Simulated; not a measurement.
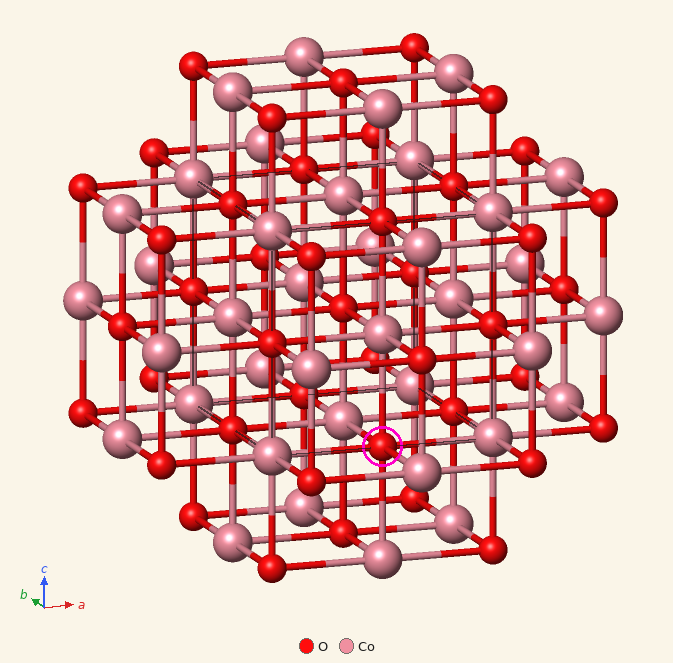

The crystal in a ball-and-stick representation, seen slightly off an axis. Thin lines show the drawn cell (a repeat of the simulation cell), with boundary atoms drawn in all their periodic places. Atoms of adjacent cells appear where they bond to atoms in the box.

Unit-cell dimensions: a = 4.265 Å, b = 4.265 Å, c = 4.214 Å, α = 90.00°, β = 90.00°, γ = 90.00°.

Bonds are drawn for Co–O up to 2.50 Å (cut-off distances).

The composition is CoO.

What lies around Co?

Each Co has six O in an octahedral arrangement at about 2.1 Å.

Which atom does the ring mark, and what are its neighbours?

It is an oxygen atom, bonded to six Co in an octahedral arrangement at about 2.1 Å.

How do the bonded atoms link up through the crystal?

The bonds build a three-dimensional framework.

If the small displacements are ignored, what structure is it?

Strictly the space group is I4/mmm (No. 139, within 0.01 Å). It is a distorted form of a face-centred cubic structure, space group Fm-3m (No. 225) within 0.25 Å: rock salt (NaCl type).

Starting structure: a structure based on an entry of the Crystallography Open Database. Earlier steps of the study, as a rule a relaxation of our own, may have changed the cell and positions, so they can lie some per cent off the listed ones. It was run through an electronic-structure code as a DFT input.

Run time: the PBE single point behind this (2 atoms in its input) took 25 s of wall time on 2 threads of Intel Xeon Platinum 8259CL (Skylake/Cascade Lake), with a peak memory of 0.63 GiB. The command was `dft run input.yaml --threads 2 --pin off --max-ram 5120MiB --backend cpu --events-out ev --progress --plain --runs-dir out`. The host was shared, and the program was a development build.
